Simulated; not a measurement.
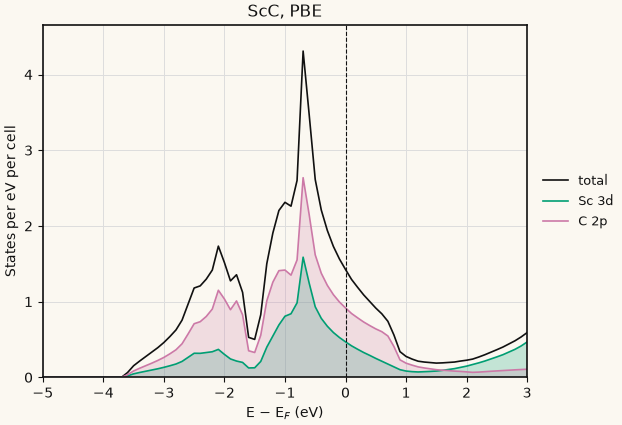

Density of states. Energies are counted from the Fermi level. The partial curves are projected on Löwdin-orthogonalised atomic shells.

System: ScC, space group Fm-3m, 2 atoms in the cell.

```yaml
crystal:
  lattice:
    - [0.00000, 2.34040, 2.34040]
    - [2.34040, 0.00000, 2.34040]
    - [2.34040, 2.34040, 0.00000]
  atoms:
    - { symbol: Sc, position: [0.00000, 0.00000, 0.00000] }
    - { symbol: C, position: [0.50000, 0.50000, 0.50000] }
```

DFT PBE, scalar-relativistic, plane waves, PAW, no spin polarisation, 16×16×16 k mesh, 420 eV cutoff.

> What is the density of states at the Fermi level?

It is a metal. The density of states at the Fermi level is about 1.4 per eV and cell (mean within 0.25 eV), or 0.72 per atom.

> Which states dominate at the Fermi level?

By projected weight, the states within 0.3 eV of the Fermi level are C 2p (65 %) and Sc 3d (35 %).

> Where is the tallest peak in the window, and which states make it?

The tallest peak in the window is at −0.7 eV; by projected weight it is C 2p (60 %) and Sc 3d (35 %).

The PBE single point behind this (2 atoms in its input) needed 16 s of wall time on one thread (processor not recorded). The program was a development build.
